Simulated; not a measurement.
# Single-point calculation, with input and output: AlAs

AlAs (slab, 8 atoms in the cell), computed with DFT PBEsol, scalar-relativistic, plane waves, PAW, no spin polarisation.

The structure derives from an entry of the Crystallography Open Database. It belongs to a series of runs on one base structure; here: boundary: isolated. Figures and captions count atoms from 1; the log counts them from 0 in places.

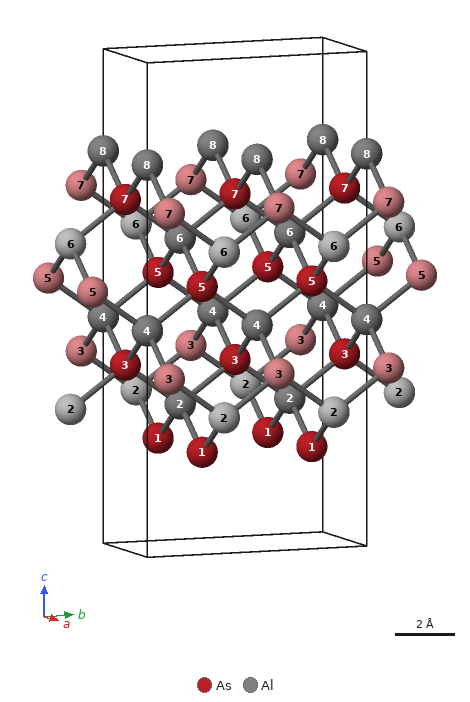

Figure 1. The structure (ball-and-stick view of the 1 × 2 repeat of the cell, with the vacuum cut short, seen slightly off an axis; neighbours outside the cell are drawn fainter; atoms are numbered from 1 in the order of the input).

## Input file
```yaml
crystal:
  lattice:
    - [4.0125456549, 0.0, 0.0]
    - [0.0, 4.0125456549, 0.0]
    - [0.0, 0.0, 24.9305438485]
  atoms:
    - { symbol: As, position: [0.0, 0.5, 0.3008357959] }
    - { symbol: Al, position: [0.5, 0.5, 0.3577398542] }
    - { symbol: As, position: [0.5, 0.0, 0.4146439125] }
    - { symbol: Al, position: [0.0, 0.0, 0.4715479708] }
    - { symbol: As, position: [0.0, 0.5, 0.5284520292] }
    - { symbol: Al, position: [0.5, 0.5, 0.5853560875] }
    - { symbol: As, position: [0.5, 0.0, 0.6422601458] }
    - { symbol: Al, position: [0.0, 0.0, 0.6991642041] }
  periodic: [true, true, false]
basis:
  ecutwfc: 420
kpoints:
  mp_grid: { grid: [7, 7, 1] }
hamiltonian:
  xc: pbesol
scf:
  occupations: { method: gaussian, width: 0.05 }
output:
  forces: true
  stress: true
  eigenvalues: true
```

Machine: 1 thread of Intel Xeon @ 2.50GHz (Skylake/Cascade Lake), 189 GiB of memory available, shared host.

Launched with:
```bash
dft run input.yaml --threads 1 --pin off --max-ram 2560MiB --backend cpu --events-out ev --progress --plain --runs-dir out
```

## What the program printed
```
Warning: crystal.periodic: the lattice vector that does not repeat stood 0.000° off the slab's normal, 24.931 Å along it as the deck builds it. The run solves the slab on a vector along the normal, 43.661 Å long, with every atom where it was (on the deck's vector they left 15.00 Å outside them, and the widest stretch free of ions among them is 1.42 Å). A fractional position that the run reports is one of the run's cell, which starts as this one, and not of the deck's: it goes into a deck with that cell's vectors. The slab on that cell runs as it stands in a deck that lists each atom with its symbol and moment, types crystal.periodic and leaves out crystal.checkpoint, crystal.saddle_side, crystal.structure_sha256, crystal.space_group, crystal.setting, crystal.reduce_to_primitive, crystal.supercell, crystal.defects and each atom's wyckoff. Where those keys changed the vectors of the plane, lay the indices of each lattice_plane and lattice_line anew on these rows. Along the normal they count this vector already. An outside_sphere can name other atoms there (type this run's as sites). In the order of the run's atom list the slab is: crystal.lattice: [[4.0125456549, 0.0, 0.0], [0.0, 4.0125456549, 0.0], [0.0, 0.0, 43.66108769346661]]; position: [0.0, 0.5000000000000001, 0.17177767199797997]; position: [0.5000000000000001, 0.5000000000000001, 0.204269971103438]; position: [0.5000000000000001, 0.0, 0.2367622702088961]; position: [0.0, 0.0, 0.2692545693143541]; position: [0.0, 0.5000000000000001, 0.30174686847691234]; position: [0.5000000000000001, 0.5000000000000001, 0.3342391675823704]; position: [0.5000000000000001, 0.0, 0.36673146668782847]; position: [0.0, 0.0, 0.39922376579328644];
crystal.periodic: the lattice vector that does not repeat stood 0.000° off the slab's normal, 24.931 Å along it as the deck builds it. The run solves the slab on a vector along the normal, 43.661 Å long, with every atom where it was (on the deck's vector they left 15.00 Å outside them, and the widest stretch free of ions among them is 1.42 Å). A fractional position that the run reports is one of the run's cell, which starts as this one, and not of the deck's: it goes into a deck with that cell's vectors. The slab on that cell runs as it stands in a deck that lists each atom with its symbol and moment, types crystal.periodic and leaves out crystal.checkpoint, crystal.saddle_side, crystal.structure_sha256, crystal.space_group, crystal.setting, crystal.reduce_to_primitive, crystal.supercell, crystal.defects and each atom's wyckoff. Where those keys changed the vectors of the plane, lay the indices of each lattice_plane and lattice_line anew on these rows. Along the normal they count this vector already. An outside_sphere can name other atoms there (type this run's as sites). In the order of the run's atom list the slab is: crystal.lattice: [[4.0125456549, 0.0, 0.0], [0.0, 4.0125456549, 0.0], [0.0, 0.0, 43.66108769346661]]; position: [0.0, 0.5000000000000001, 0.17177767199797997]; position: [0.5000000000000001, 0.5000000000000001, 0.204269971103438]; position: [0.5000000000000001, 0.0, 0.2367622702088961]; position: [0.0, 0.0, 0.2692545693143541]; position: [0.0, 0.5000000000000001, 0.30174686847691234]; position: [0.5000000000000001, 0.5000000000000001, 0.3342391675823704]; position: [0.5000000000000001, 0.0, 0.36673146668782847]; position: [0.0, 0.0, 0.39922376579328644];
Engine: dft, x86_64-unknown-linux-gnu
Pseudopotentials: kind: paw
Pseudopotential: As, paw, valence charge 15, recommended cutoff 420 eV (normal), As.paw
Pseudopotential: Al, paw, valence charge 3, recommended cutoff 420 eV (normal), Al.paw
Functional definition: PBEsol
  exchange = pbesol_x
  correlation = pbesol_c
Crystal: 8 atoms, lattice volume = 702.966 Å³
Basis set: ecut = 420 eV, 13737 PW (Γ), exchange–correlation on 54×54×600 points (8 copies of the dense FFT grid, shifted against one another)
Bands: 44, of which v1, the nominal top of the filled ones, is band 36 counted from 1 (35 counted from 0)
Symmetry: 4 space group operations
Space group: Pmm2 (ITA 25), of the structure as read, at distance tolerance 8.9e-5 Å
k-points: 16 of 49
Non-local potential: As, projectors of the file, l = 0: 2, l = 1: 2, l = 2: 3, l = 3: 1
Non-local potential: Al, projectors of the file, l = 0: 2, l = 1: 2, l = 2: 1
PAW form: soft (Blöchl's): semilocal exchange-correlation on the pseudo side does not see the compensation charge
PAW frozen core: As, regenerated for the run's functional, and the local potential with it (the file was generated under x = pbe(κ = 0.804, μ = 0.2195149727645171), c = pbe(β = 0.06672455060314922))
PAW frozen core: Al, regenerated for the run's functional, and the local potential with it (the file was generated under x = pbe(κ = 0.804, μ = 0.2195149727645171), c = pbe(β = 0.06672455060314922))
PAW one-centre angular grid: As, 590 points (default); XC on 64 Gauss nodes
PAW one-centre angular grid: Al, 110 points (default); XC on 64 Gauss nodes
Initial density: superposition of atomic densities (neutral atoms: chi_scale 0, normalization atom), corrected by the library's trained network
Initial wavefunctions: pseudopotential atomic-orbital guess
Functional: x = pbesol(κ = 0.804, μ = 0.12345679012345678), c = pbesol(β = 0.046)
SCF iter   1: F=—  HF=-21349.705797 eV  |F-HF|=—  |Δ(HF+E_count)|=         —  Δρ=4.54e-3  dr2=9.81e0  ethr=1.77e-3  ⟨swp⟩=10.3  Hψ=3667  notcnv=0  defer=6
preconditioner: auto → LDOS  [metal: Δε(μ)=0.086 eV  Ē_g=7.557 eV  σ=0.050 eV  W_gap=0.50  n_scr=84 (ndim 8)  ℏωp=7.9 eV  f_vac=0.686  D(μ)=3.72/eV (n_scr^D=12)  β→1.0]
SCF iter   2: F=—  HF=-21357.487509 eV  |F-HF|=—  |Δ(HF+E_count)|=    7.78e0  Δρ=2.98e-2  dr2=4.90e2  ethr=1.77e-3  ⟨swp⟩=4.7  Hψ=1225  notcnv=0  defer=37  recentre
SCF iter   3: F=—  HF=-21349.599946 eV  |F-HF|=—  |Δ(HF+E_count)|=    7.89e0  Δρ=2.79e-3  dr2=3.86e0  ethr=1.77e-3  ⟨swp⟩=3.9  Hψ=1240  notcnv=0  defer=25
SCF iter   4: F=—  HF=-21349.602573 eV  |F-HF|=—  |Δ(HF+E_count)|=   2.63e-3  Δρ=2.83e-3  dr2=2.93e0  ethr=1.77e-3  ⟨swp⟩=1.6  Hψ=855  notcnv=0  defer=26
SCF iter   5: F=—  HF=-21349.565709 eV  |F-HF|=—  |Δ(HF+E_count)|=   3.69e-2  Δρ=1.29e-3  dr2=3.77e-1  ethr=1.77e-3  ⟨swp⟩=2.0  Hψ=919  notcnv=0  defer=25
SCF iter   6: F=—  HF=-21349.560917 eV  |F-HF|=—  |Δ(HF+E_count)|=   4.79e-3  Δρ=1.19e-3  dr2=4.34e-1  ethr=5.24e-4  ⟨swp⟩=2.0  Hψ=874  notcnv=0  defer=33
SCF iter   7: F=—  HF=-21349.557902 eV  |F-HF|=—  |Δ(HF+E_count)|=   3.02e-3  Δρ=3.09e-4  dr2=1.87e-2  ethr=5.24e-4  ⟨swp⟩=1.4  Hψ=693  notcnv=0  defer=33
SCF iter   8: F=—  HF=-21349.557306 eV  |F-HF|=—  |Δ(HF+E_count)|=   5.96e-4  Δρ=1.59e-4  dr2=5.10e-3  ethr=2.60e-5  ⟨swp⟩=1.9  Hψ=850  notcnv=0  defer=34
SCF iter   9: F=—  HF=-21349.557236 eV  |F-HF|=—  |Δ(HF+E_count)|=   7.04e-5  Δρ=1.02e-4  dr2=3.21e-3  ethr=7.08e-6  ⟨swp⟩=1.8  Hψ=766  notcnv=0  defer=34
SCF iter  10: F=—  HF=-21349.557201 eV  |F-HF|=—  |Δ(HF+E_count)|=   3.49e-5  Δρ=3.84e-5  dr2=3.71e-4  ethr=4.45e-6  ⟨swp⟩=1.6  Hψ=766  notcnv=0  defer=34
SCF iter  11: F=—  HF=-21349.557194 eV  |F-HF|=—  |Δ(HF+E_count)|=   7.06e-6  Δρ=1.39e-5  dr2=5.75e-5  ethr=5.15e-7  ⟨swp⟩=1.9  Hψ=846  notcnv=0  defer=34
SCF iter  12: F=—  HF=-21349.557243 eV  |F-HF|=—  |Δ(HF+E_count)|=   4.90e-5  Δρ=4.53e-6  dr2=4.16e-6  ethr=7.99e-8  ⟨swp⟩=1.7  Hψ=773  notcnv=0  defer=34
SCF iter  13: F=—  HF=-21349.557243 eV  |F-HF|=—  |Δ(HF+E_count)|=   1.31e-7  Δρ=1.32e-6  dr2=4.10e-7  ethr=5.78e-9  ⟨swp⟩=1.9  Hψ=853  notcnv=0  defer=34
SCF iter  14: F=-21349.557243 eV  HF=-21349.557243 eV  |F-HF|=4.36e-8  |Δ(HF+E_count)|=   1.51e-8  Δρ=4.95e-7  dr2=5.03e-8  ethr=1.39e-10  ⟨swp⟩=18.5  Hψ=3453  notcnv=0
SCF 1 converged in 14 iterations: F = -21349.557243 eV  dr2 = 5.03e-8
  greatest PAW one-centre occupation: 0.999 electrons in one spin orbital (limit 2), on the As atom at site 0 (counted from 0), in its partial waves of l = 2
```

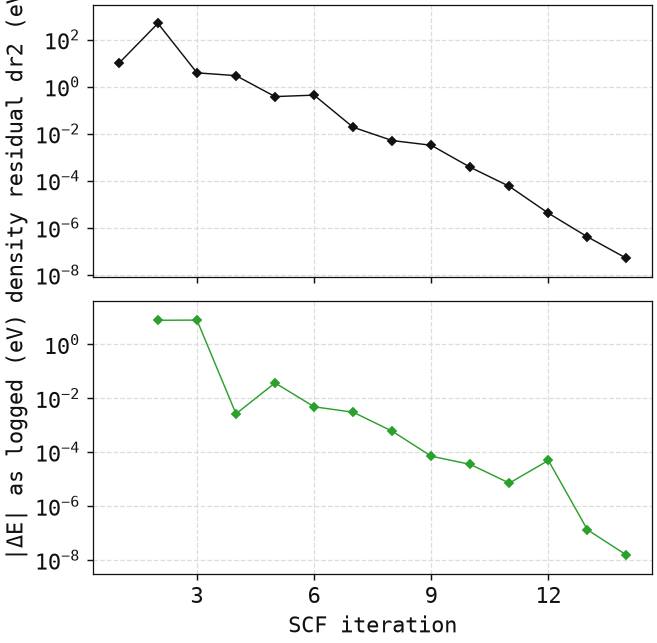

Figure 2. Convergence of the self-consistent field: density residual dr2 and size of the energy change against the SCF iteration. The residual comes down, with one marked jump up, by a factor of about 50, at step 2.

```
SCF converged after 14 iterations
Free energy (F): -21349.557243 eV
Harris-Foulkes:  -21349.557243 eV  (|F-HF|=4.36e-8)
Internal energy: -21349.548838 eV  (E = F + TS)
E sigma→0 (E₀):  -21349.553041 eV
Entropy (-TS):   -0.008405 eV (-1.051 meV/atom)
Fermi energy:    -5.414955 eV
--- Per-component energies (eV) ---
  E_band       = -1927.650285
  E_kinetic    = 498.860989
  E_local      = -217504.249910  (includes V_loc(G=0)·N_el)
  E_nonlocal   = -2630.647070
  E_hartree    = 108612.792829
  E_xc         = -466.787659
  E_vxc        = -426.336264  (∫ρ·V_xc dr)
  E_paw        = -8991.246023  (= ΣΔE_a)
  E_vpaw       = 909.144715  (= ΣTr[D̂ρ^β])
  E_aug_tail   = 0.000021  (compensation charges beyond the density's cutoff)
  E_ewald      = 99127.785713
  E_core_change = 3.942271  (= ΣΔE_core)
  E_smearing   = -0.008405  (= −TS)
  E_closure    = -0.000000  (closes the sum)
  Σ components = -21349.557243   (vs F -21349.557243, Δ=0.00e0)
--- Forces (eV/Å), atoms counted from 1 ---
  atom   1  As     0.00000000     0.00000000     0.12376889
  atom   2  Al     0.00000000     0.00000000    -0.31692901
  atom   3  As     0.00000000     0.00000000     0.37553991
  atom   4  Al     0.00000000     0.00000000    -0.35015766
  atom   5  As     0.00000000     0.00000000     0.28462837
  atom   6  Al     0.00000000     0.00000000    -0.32814691
  atom   7  As     0.00000000     0.00000000     0.00129394
  atom   8  Al     0.00000000     0.00000000     0.20999738
  max |Σ_I F_I| component: 5.09e-6 eV/Å
--- 2D stress c σ (N/m, compression-positive) ---
       -0.644984       0.000000       0.000000
        0.000000      -2.314910       0.000000
        0.000000       0.000000       0.000000
  P = ½ c Tr σ = -1.4799 N/m
--- Band table (eV; the first three rows and the last of 16) ---
  k-point 0: bands = ["-40.5892", "-40.5823", "-40.5753", "-40.5599", "-40.5502", "-40.2875", "-40.2862", "-40.2804", "-40.2733", "-40.2725", "-39.9545", "-39.9489", "-39.9463", "-39.9331", "-39.9232", "-39.9129", "-39.8574", "-39.8553", "-39.7054", "-39.6980", "-17.5454", "-16.8925", "-16.1865", "-15.0272", "-10.9307", "-9.5983", "-7.9913", "-7.8336", "-7.8336", "-7.1560", "-7.1149", "-6.4315", "-6.2865", "-6.1753", "-5.4685", "-5.2664", "-4.2577", "-4.1836", "-3.6409", "-3.1499", "-2.8566", "-2.4414 (-2.4414°)", "-2.0876", "-1.7394"]
  k-point 1: bands = ["-40.5892", "-40.5821", "-40.5753", "-40.5598", "-40.5502", "-40.2875", "-40.2861", "-40.2805", "-40.2731", "-40.2726", "-39.9545", "-39.9489", "-39.9463", "-39.9328", "-39.9232", "-39.9127", "-39.8575", "-39.8553", "-39.7054", "-39.6980", "-17.4243", "-16.7924", "-16.1243", "-15.0074", "-10.8403", "-9.7859", "-8.7120", "-8.2462", "-7.7220", "-7.5343", "-7.0732", "-7.0692", "-6.3901", "-5.5561", "-5.5045", "-5.4716", "-4.7320", "-3.8577", "-3.1214", "-2.7938", "-2.4994 (-2.4994°)", "-2.2451 (-2.2451°)", "-1.8882", "-1.6165"]
  k-point 2: bands = ["-40.5894", "-40.5817", "-40.5753", "-40.5595", "-40.5504", "-40.2875", "-40.2858", "-40.2807", "-40.2727", "-40.2727", "-39.9545", "-39.9489", "-39.9465", "-39.9322", "-39.9234", "-39.9123", "-39.8576", "-39.8554", "-39.7054", "-39.6980", "-17.0934", "-16.5422", "-16.0005", "-14.9878", "-10.8248", "-10.3479", "-9.6212", "-9.1094", "-8.1500", "-7.4167", "-7.2816", "-6.8568", "-6.3214", "-5.8260", "-5.5464", "-5.5068", "-5.2250", "-4.0171", "-3.2249", "-2.7818", "-2.2996", "-2.0352", "-0.8807", "-0.7320"]
  k-point 15: bands = ["-40.5895", "-40.5814", "-40.5757", "-40.5579", "-40.5508", "-40.2879", "-40.2843", "-40.2808", "-40.2731", "-40.2724", "-39.9549", "-39.9480", "-39.9466", "-39.9312", "-39.9238", "-39.9116", "-39.8576", "-39.8558", "-39.7057", "-39.6970", "-16.1037", "-15.8037", "-15.4231", "-14.4207", "-11.1574", "-10.8120", "-10.4709", "-10.2069", "-8.9102", "-8.6671", "-8.2213", "-8.1439", "-7.8301", "-7.4856", "-6.0299", "-5.9361", "-5.4862", "-5.1321", "-3.5013", "-2.9108", "-2.6166", "-2.3357", "-1.4192", "-1.1696"]
  ° read free of the cell's end (the report's vacuum.weakly_bound_levels)
```

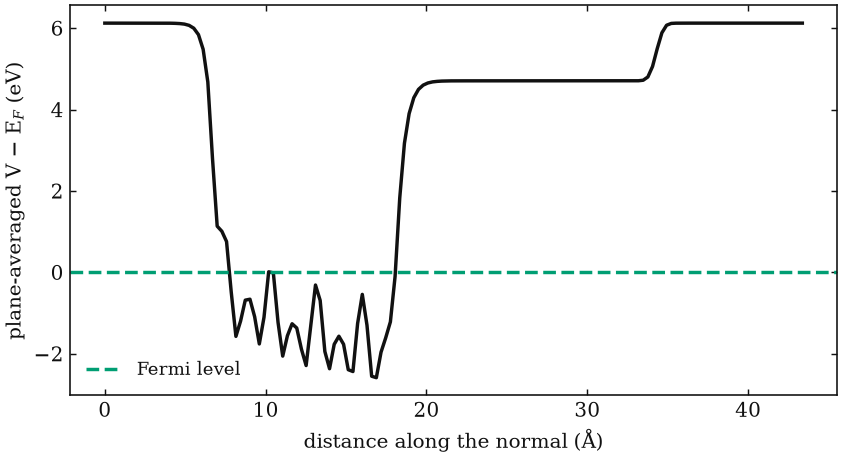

Figure 3. Plane average of the electrostatic potential energy of an electron across the cell, from the Fermi level. The vacuum level lies 4.71 eV above the Fermi level on the upper side and 6.12 eV on the lower.

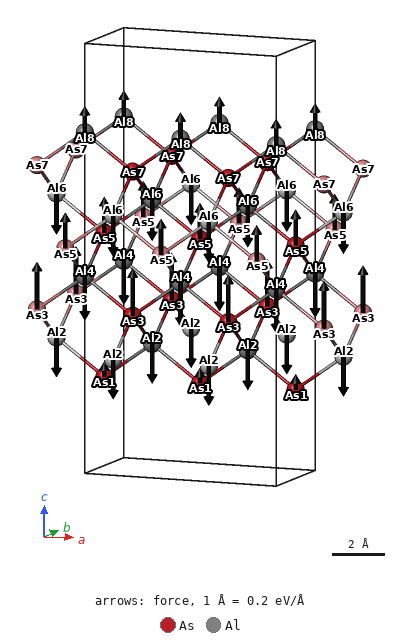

Figure 4. Forces on the atoms as black arrows (ball-and-stick view of the 2 × 1 repeat of the cell, with the vacuum cut short, seen slightly off an axis; neighbours outside the cell are drawn fainter; atoms are numbered from 1 in the order of the input); the smallest are left out. The largest act on As3 (0.38 eV/Å); Al4 (0.35 eV/Å); Al6 (0.33 eV/Å); Al2 (0.32 eV/Å), among others. The geometry is not a stationary point of this energy.

## Key numbers

```tsv
quantity	value
outcome	converged
electrons treated	72
free energy	−21349.5572 eV
work function, top face	4.71 eV
work function, bottom face	6.12 eV
Fermi energy	−5.415 eV
gap on the k-point mesh	none (metallic)
work function (upper face)	4.71 eV
largest force (length of the vector)	0.376 eV/Å
wall time	2.1 min
peak memory	0.83 GiB
```
